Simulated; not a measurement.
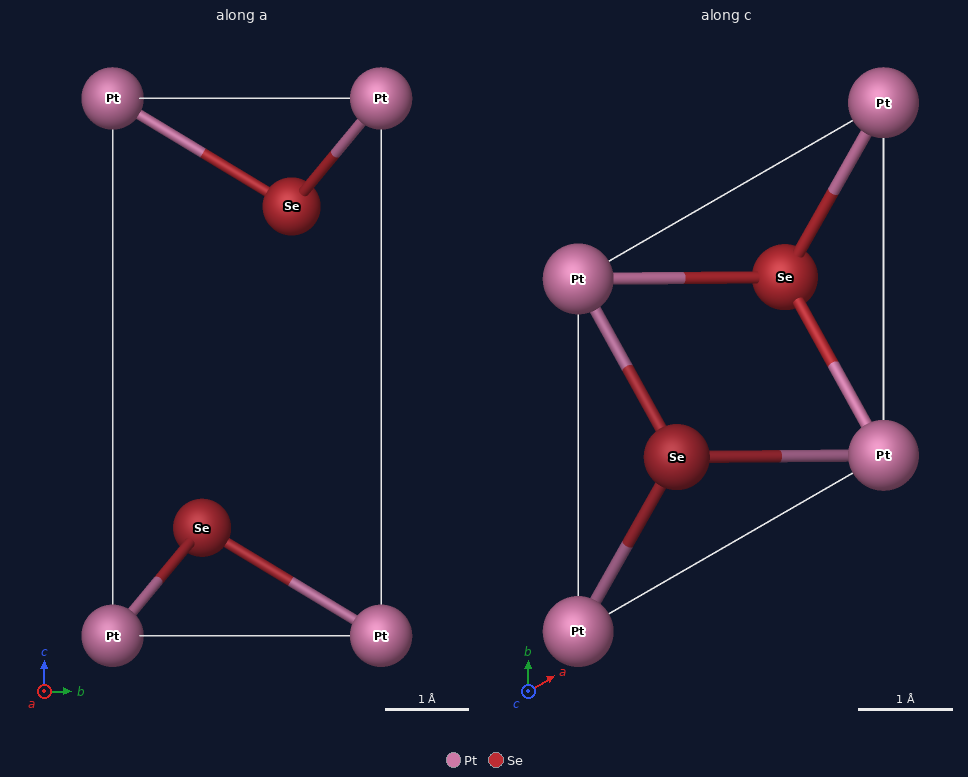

Figure: ball-and-stick view along the a axis and along the c axis. The edges of the conventional unit cell are marked.

PtSe2, space group P-1 (No. 2), a = 3.75 Å, b = 3.75 Å, c = 6.50 Å, α = 89.14°, β = 88.28°, γ = 60.00°.

The numbers come from DFT PBE, scalar-relativistic, plane waves, PAW, using 420 eV cutoff, k-points about 0.24 Å⁻¹ apart, Gaussian smearing of 0.02 eV, no spin polarisation.

> What is the band gap, if any?

A semiconductor at this level, with a gap of 0.80 eV.

> Give the pressure and its sign.

The computed pressure is 0.0 GPa, close to zero.

Its origin is a structure listed in the Materials Project. Later steps of the study changed the cell or its atoms. It was the input of a calculation with the program.

Cost: the run behind this (3 atoms in its input, 2 SCF iterations) took 58 s of wall time on one thread of Intel Xeon Platinum 8375C (Ice Lake), with a peak memory of 0.75 GiB. The host was shared, and the program was a development build.
